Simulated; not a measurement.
**Geometry relaxation, with input and output: Mo4H (part 2 of 2)**

The same run, continued: Mo4H (slab, 5 atoms in the cell); DFT PBEsol, scalar-relativistic, plane waves, PAW, no spin polarisation; cutoff 420 eV, 11×11×1 k-mesh, Gaussian smearing of 0.1 eV. The structure derives from an entry of the Crystallography Open Database. The input holds or restrains some coordinates. It belongs to a series of runs on one base structure; here: H put at a hollow Mo-Mo-Mo site.

Geometry of the input (Å; fractional positions):
```
2.7101  0.0000  0.0000
-0.9034  2.5551  0.0000
0.0000  0.0000  25.6383
Mo 0.5000  0.5000  0.3315
Mo 0.0000  0.0000  0.4178
Mo 0.5000  0.5000  0.5042
Mo 0.0000  0.0000  0.5867
H  0.3333  0.6667  0.6304
```

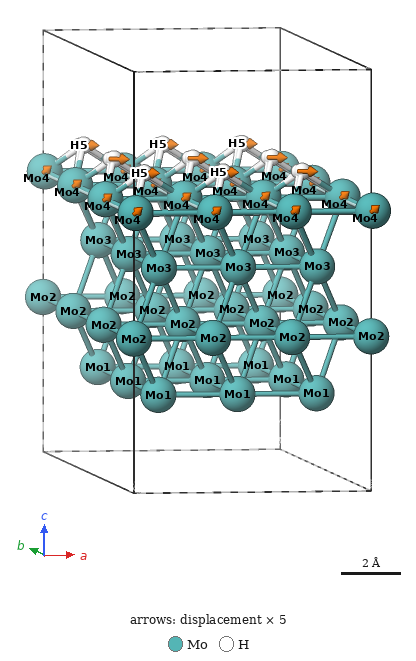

*Start (faint) and end (solid) with the displacements as orange arrows, magnified 5 times (ball-and-stick view of the 3 × 3 repeat of the cell, with the vacuum cut short, seen slightly off an axis).*

The energy falls by 7.2 meV per atom in 3 geometry steps. Largest force component left free by the constraints: 0.53 eV/Å at the start, 0.028 eV/Å at the end. The largest move is that of H5, 0.16 Å. By element the largest moves are H 0.16 Å, Mo 0.09 Å. The cell stays as it was. Among the contacts that change: Mo4–H5 2.061 → 2.005 Å, Mo3–Mo4 2.632 → 2.681 Å. Among the angles that change: Mo4–H5–Mo4 98.8° → 102.6°. (Atoms are counted from 1 in the order of the input.)

```
WARN: The input density's exchange-correlation potential varies sharply where the density is thin. Do not read a vacuum level from v_tot or v_xc, or from such a field of the output density. On a cell that repeats whose density bears no net charge and no dipole along the vacuum's axis use v_es (v_loc + v_h of the components); under efield.dipole_correction with no amplitude use v_es + v_field, which holds any external_charges[].barrier, or the levels of the report's work_function block, which leave it out; under a non-zero efield.amplitude the vacuum is tilted and has no level; on a cell that repeats and bears such a dipole with no correction it is tilted too, and efield.dipole_correction with no amplitude gives each side of its ramp a level where efield: is served; in a cell that repeats whose density bears a net charge (total_charge, or a fill off its count) it is curved and has none; of a slab under crystal.periodic whose density bears no net charge use v_es, which has a level on each side, short of where the two are joined; of another it falls or rises all the way out and has none; of a slab beside external_charges read slab_vacuum_level instead, which it has where they leave it neutral. The grid or the basis barely resolves most such structure, and the values can differ between equally converged runs; as a rule a tighter scf.convergence.dr2_threshold does not remove it. Where the density itself ripples (under the LDA too) a higher basis.ecutwfc lessens it. The files hold the spikes' plane waves up to the density's cutoff. Files: v_tot and the like, and their columns of v_z.tsv (output.write_potential); v_xc and the like, and their columns of v_comp_z.tsv (output.write_potential_components); where files of the output density stand in their place, no point of their own thin density is over the threshold below, and this is of outcome.potential() and, of a run that writes arrays (npy), the arrays of these names. Measured: with its Gaussian average of σ = 0.25 Å subtracted twice, the exchange-correlation potential is over 0.1 eV at 23 of the grid points where the equally averaged density (valence and model cores) is under 1e-3 e/Å³, and 0.122 eV at the most among them, at an averaged density of 1.1e-7 e/Å³. See output.write_potential in the manual, Limitations
SCF converged after 3 iterations
Free energy (F): -19603.623370 eV
Harris-Foulkes:  -19603.623370 eV  (|F-HF|=2.93e-8)
Internal energy: -19603.604528 eV  (E = F + TS)
E sigma→0 (E₀):  -19603.613949 eV
Entropy (-TS):   -0.018841 eV (-3.768 meV/atom)
Fermi energy:    4.505246 eV
Dipole field:    D = 0.002214 V/Å  (p = 0.002172 e·Å, saw-weighted, corrected)
Work function:   Φ+ = 4.6977 eV   Φ− = 4.7545 eV
Levels:          The Fermi level and band energies are counted from a zero that moves with the ramp; work functions are not
--- Per-component energies (eV) ---
  E_band       = -1145.808327
  E_kinetic    = 1775.523852
  E_local      = -81424.067889  (includes V_loc(G=0)·N_el)
  E_nonlocal   = 581.051932
  E_hartree    = 39712.986413
  E_xc         = -736.466461
  E_vxc        = -922.755616  (∫ρ·V_xc dr)
  E_paw        = -12576.006163  (= ΣΔE_a)
  E_vpaw       = -581.564706  (= ΣTr[D̂ρ^β])
  E_aug_tail   = -0.000961  (compensation charges beyond the density's cutoff)
  E_efield     = 0.000002  (sawtooth field / dipole correction)
  E_vefield    = 0.056158  (∫n·V_field dr)
  E_ewald      = 33062.537548
  E_core_change = 0.837197  (= ΣΔE_core)
  E_smearing   = -0.018841  (= −TS)
  E_closure    = 0.000000  (closes the sum)
  Σ components = -19603.623370   (vs F -19603.623370, Δ=0.00e0)
--- Forces (eV/Å), atoms counted from 1 ---
  atom   1  Mo    -0.02093718     0.01480482     0.60860126
  atom   2  Mo     0.05201356    -0.03677914    -0.60067961
  atom   3  Mo    -0.02818942     0.01993293    -0.00139136
  atom   4  Mo    -0.00704243     0.00497975    -0.00451887
  atom   5  H      0.00422875    -0.00299018    -0.00202515
  max |Σ_I F_I| component: 7.33e-5 eV/Å
--- Band table (eV; the first three rows and the last of 36) ---
  k-point 0: bands = ["-56.7030", "-56.6150", "-56.4800", "-56.3936", "-31.3102", "-30.9309", "-30.4359", "-30.4020", "-30.2469", "-30.0658", "-30.0441", "-30.0166", "-29.9721", "-29.9606", "-29.9129", "-29.7582", "-3.1870", "-2.0249", "-0.9586", "-0.5068", "1.1191", "1.5328", "1.6643", "2.3887", "2.8911", "3.0116", "3.0786", "3.5322", "3.9195", "4.8914", "5.3929", "5.5751", "5.8243", "5.9720", "6.2010"]
  k-point 1: bands = ["-56.6872", "-56.6025", "-56.4718", "-56.3846", "-31.2807", "-30.9325", "-30.4963", "-30.4299", "-30.2487", "-30.1364", "-30.0693", "-30.0433", "-30.0163", "-29.9926", "-29.9491", "-29.7981", "-2.9520", "-1.7856", "-0.7028", "-0.2492", "1.1814", "1.4822", "1.7414", "2.4318", "2.7386", "2.8528", "3.1707", "3.5342", "3.7207", "4.7413", "5.1290", "5.4474", "5.6328", "5.9027", "6.0425"]
  k-point 2: bands = ["-56.6437", "-56.5686", "-56.4510", "-56.3604", "-31.2024", "-30.9612", "-30.6622", "-30.5425", "-30.3753", "-30.2398", "-30.2177", "-30.1185", "-30.0877", "-30.0328", "-29.9986", "-29.8391", "-2.3542", "-1.2007", "-0.1370", "0.3122", "1.2196", "1.4415", "1.8365", "2.2769", "2.4624", "2.6718", "2.9084", "3.5853", "3.8692", "4.3741", "5.3186", "5.4848", "5.6729", "5.7857", "6.0066"]
  k-point 35: bands = ["-56.4291", "-56.3653", "-56.2643", "-56.1705", "-31.4052", "-31.2674", "-31.0688", "-30.9398", "-30.9334", "-30.8812", "-30.7625", "-30.6194", "-30.5313", "-30.3959", "-30.2759", "-30.0316", "-1.8252", "-0.7279", "-0.6300", "-0.4834", "0.2662", "0.4652", "1.4986", "1.9111", "2.9708", "3.7654", "4.9738", "5.1533", "5.4261", "5.7578", "6.2651", "7.2606", "7.4359", "8.3254", "8.6502"]
--- Relaxed structure (4 steps of the walk, 4 accepted, 0 SCFs on fresh bases) ---
  F+E_penalty+E_count = -19603.62336955 eV   max|allowed force component| = 2.819e-2 eV/Å
  atoms:
    - { symbol: Mo, position: [0.4999999999999999, 0.49999999999999994, 0.3315357299] }
    - { symbol: Mo, position: [0.0, 0.0, 0.417842441] }
    - { symbol: Mo, position: [0.5055168458565246, 0.49448315414347527, 0.5041101393491229] }
    - { symbol: Mo, position: [0.01618892144686407, -0.01618892144686407, 0.5889925495293196] }
    - { symbol: H, position: [0.3704704110601897, 0.62952958893981, 0.630937408929436] }
```

Trajectory as extended XYZ (Å, eV, eV/Å), 4 frames, from step=1 to step=4
```
5
Lattice="2.7101 0.0000 0.0000 -0.9034 2.5551 0.0000 0.0000 0.0000 25.6383" Properties=species:S:1:pos:R:3:forces:R:3 step=1 energy=-19603.58753
Mo    0.9034    1.2775    8.5000   -0.0217   0.0153   0.5892
Mo    0.0000    0.0000   10.7128   -0.0142   0.0101  -0.6156
Mo    0.9034    1.2775   12.9261   -0.1250   0.0884  -0.4787
Mo    0.0000    0.0000   15.0422   -0.1233   0.0872   0.5256
H     0.3011    1.7034   16.1622    0.2842  -0.2010  -0.0207
5
Lattice="2.7101 0.0000 0.0000 -0.9034 2.5551 0.0000 0.0000 0.0000 25.6383" Properties=species:S:1:pos:R:3:forces:R:3 step=2 energy=-19603.60263
Mo    0.9034    1.2775    8.5000   -0.0021   0.0015   0.6299
Mo    0.0000    0.0000   10.7128   -0.1419   0.1004  -0.6183
Mo    0.8668    1.3034   12.9219    0.3027  -0.2140   0.2812
Mo    0.0659   -0.0466   15.1407   -0.1135   0.0802  -0.3593
H     0.4570    1.5932   16.1947   -0.0453   0.0320   0.0654
5
Lattice="2.7101 0.0000 0.0000 -0.9034 2.5551 0.0000 0.0000 0.0000 25.6383" Properties=species:S:1:pos:R:3:forces:R:3 step=3 energy=-19603.62337
Mo    0.9034    1.2775    8.5000   -0.0209   0.0148   0.6087
Mo    0.0000    0.0000   10.7128    0.0520  -0.0368  -0.6006
Mo    0.9233    1.2634   12.9245   -0.0282   0.0199  -0.0012
Mo    0.0585   -0.0414   15.1007   -0.0070   0.0050  -0.0046
H     0.4353    1.6085   16.1761    0.0042  -0.0030  -0.0020
5
Lattice="2.7101 0.0000 0.0000 -0.9034 2.5551 0.0000 0.0000 0.0000 25.6383" Properties=species:S:1:pos:R:3:forces:R:3 step=4 energy=-19603.62337
Mo    0.9034    1.2775    8.5000   -0.0209   0.0148   0.6086
Mo    0.0000    0.0000   10.7128    0.0520  -0.0368  -0.6007
Mo    0.9233    1.2634   12.9245   -0.0282   0.0199  -0.0014
Mo    0.0585   -0.0414   15.1007   -0.0070   0.0050  -0.0045
H     0.4353    1.6085   16.1761    0.0042  -0.0030  -0.0020
```

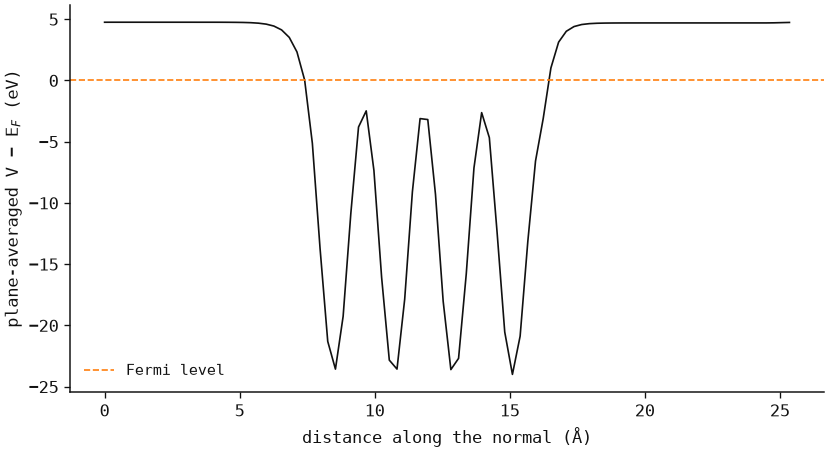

*Plane average of the electrostatic potential energy of an electron across the cell, from the Fermi level.*

The vacuum level lies 4.70 eV above the Fermi level on the upper side and 4.75 eV on the lower.

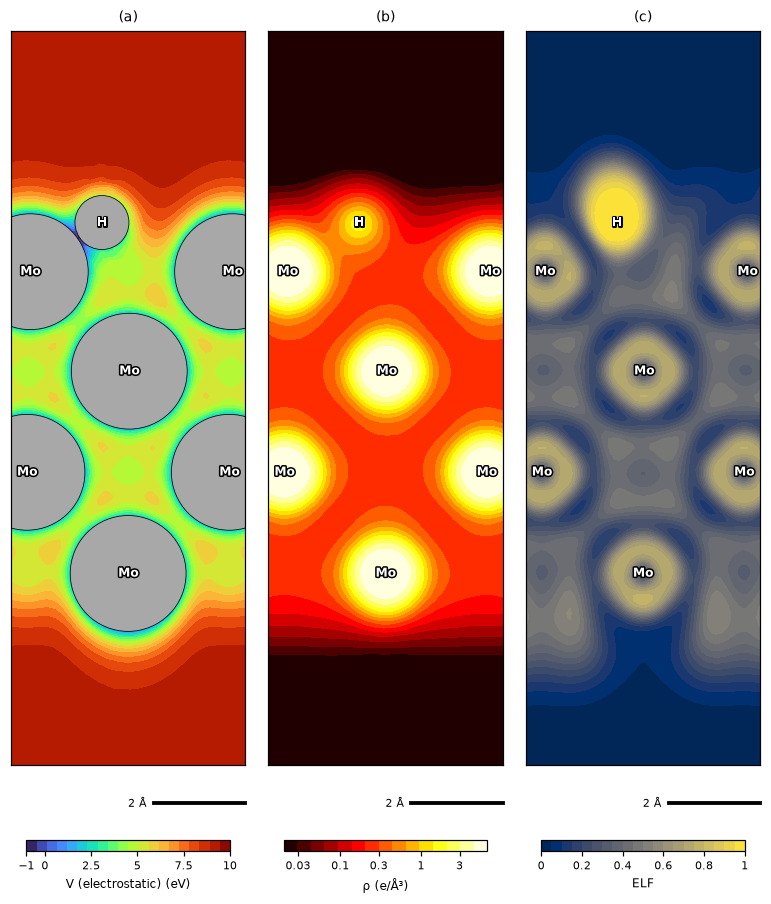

*(a) electrostatic potential (local pseudopotential plus Hartree) felt by an electron; (b) valence charge density (pseudo); (c) ELF on the (110) plane of the calculation cell, a cut from vacuum to vacuum. Grey discs, where drawn, cover atomic cores.*

Mo–H (1.90 Å): the density is about 0.77 e/Å³ at the midpoint, with its minimum of 0.5 e/Å³ about 1.2 Å from Mo; the ELF climbs to about 1 towards the hydrogen, as it does in any bond to H. The density dies away to nearly zero in the vacuum. The strong features right at Mo lie inside the PAW spheres (semicore, d or f shells) and say nothing about bonding. In a PAW calculation such maps are meaningful between the atoms, not at the nuclei.

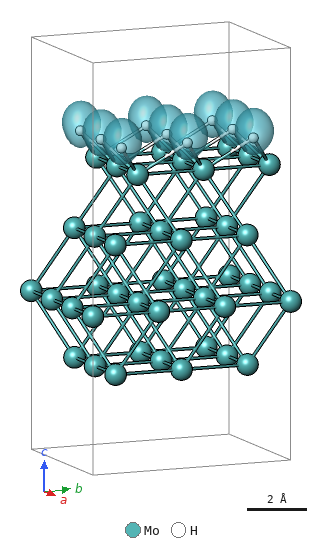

*Isosurface of the ELF at 0.8 (cyan), seen slightly off an axis. Only the valence region is drawn (cores and ρ < 0.01 e/Å³ removed). Sticks mark near contacts.*

The ELF exceeds this value in one region around a hydrogen nucleus, counted in one cell of 5 atoms. Profiles from the grid: Mo–H (1.90 Å): the ELF climbs to about 1 towards the hydrogen. Mo–Mo (2.68 Å): the ELF is about 0.35 at the midpoint; no shared electron pair.

Summary

- outcome: converged under the restraints of the input
- electrons treated: 57
- free energy: −19603.6234 eV
- work function, top face: 4.70 eV
- work function, bottom face: 4.75 eV
- Fermi energy: 4.505 eV
- gap on the k-point mesh: none (metallic)
- final volume: 177.53 Å³
- work function (upper face): 4.70 eV
- largest force (length of the vector) at the end, held atoms and coordinates included: 0.609 eV/Å
- hardware: 2 threads of AMD EPYC (Zen 5), 32 GiB of memory available, shared host
- wall time: 15 s (CPU time 29 s)
- peak memory: 0.57 GiB

Remarks

Warnings of the run: the exchange-correlation potential is rough where the density is thin.
